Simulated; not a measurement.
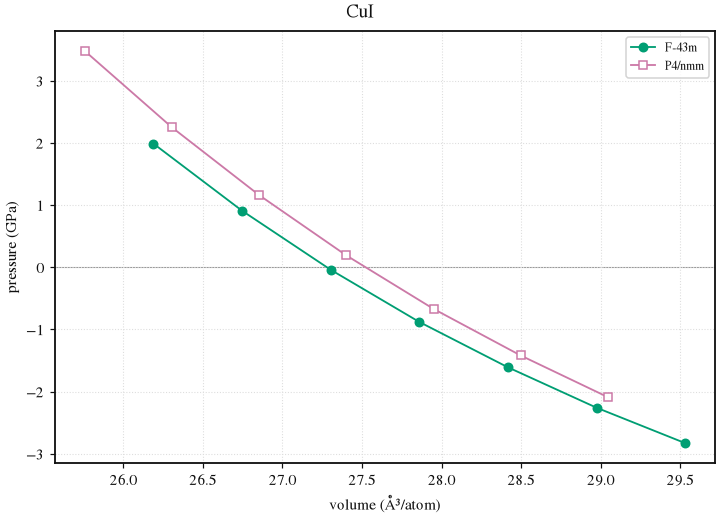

The figure shows the pressure against volume, with one curve for each structure, for CuI.

Method: all-electron LAPW DFT, no spin polarisation; energies at scaled volumes of the given cell, shape and fractions fixed, counted from the fit's minimum, third-order Birch-Murnaghan fit. Level: r2SCAN.

occupations Fermi–Dirac; smearing width 0.05 eV; potentials all electron LAPW, scalar relativistic.

Settings that differ: F-43m: k mesh 8×8×8; P4/nmm: k mesh 7×7×4.

Give the values behind the plot as a table.

F-43m:
```tsv
volume (Å³/atom)	pressure (GPa)
26.19	1.99
26.75	0.91
27.30	-0.04
27.86	-0.88
28.42	-1.61
28.97	-2.26
29.53	-2.83
```

P4/nmm:
```tsv
volume (Å³/atom)	pressure (GPa)
25.76	3.48
26.30	2.25
26.85	1.16
27.40	0.19
27.95	-0.67
28.50	-1.42
29.05	-2.09
```

Cost: of two timed runs behind this (r2SCAN equation of state), the shorter took 1.7 min of wall time and the longer 2.5 min, on 1 to 2 threads of Intel Xeon 6975P-C (Granite Rapids) or Intel Xeon Platinum 8259CL (Skylake/Cascade Lake). Shared hosts; development build.
